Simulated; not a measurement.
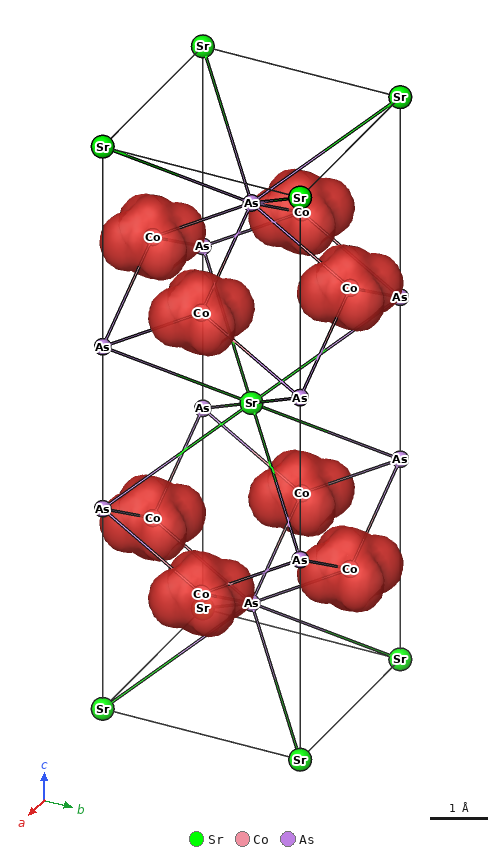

SrCo2As2. Isosurface of the spin density at +0.03 e/Å³ (red), seen at an oblique angle. Sticks mark near contacts.

Space group I4/mmm; a cell that goes back to a database of computed crystals (as listed there, or changed since), not necessarily the ambient phase; spin-polarised.

Level of theory: DFT PBEsol, scalar-relativistic, plane waves, PAW.

Core electrons are frozen (PAW), and the valence fields are smoothed inside the atomic spheres.

```
Sr Co As
1.0
     3.89582    0.00000    0.00000
     0.00000    3.89582    0.00000
     0.00000    0.00000   11.48685
Sr Co As
2 4 4
Cartesian
  0.0000 0.0000 0.0000
  1.9479 1.9479 5.7434
  0.0000 1.9479 2.8717
  1.9479 0.0000 8.6151
  1.9479 0.0000 2.8717
  0.0000 1.9479 8.6151
  0.0000 0.0000 4.0884
  1.9479 1.9479 9.8318
  0.0000 0.0000 7.3984
  1.9479 1.9479 1.6550
```

Question: Which atoms carry the moments, and with what signs?

Answer: The largest spin moments sit on Co: +0.4 μB (×4) in one cell of 10 atoms: parallel moments (a ferromagnetic arrangement) in this solution. The cell of the calculation (5 atoms) carries 0.9 μB of net spin moment.

A run of the PBEsol cell relaxation behind this (5 atoms in its input) took 2.5 min of wall time on 2 threads of AMD EPYC 9R45 (Zen 5), with a peak memory of 1.2 GiB. Launch command: `dft run input.yaml --threads 2 --pin off --max-ram 5120MiB --backend cpu --events-out ev --progress --plain --runs-dir out`. The host was shared, so the time is rough. The program was a development build.
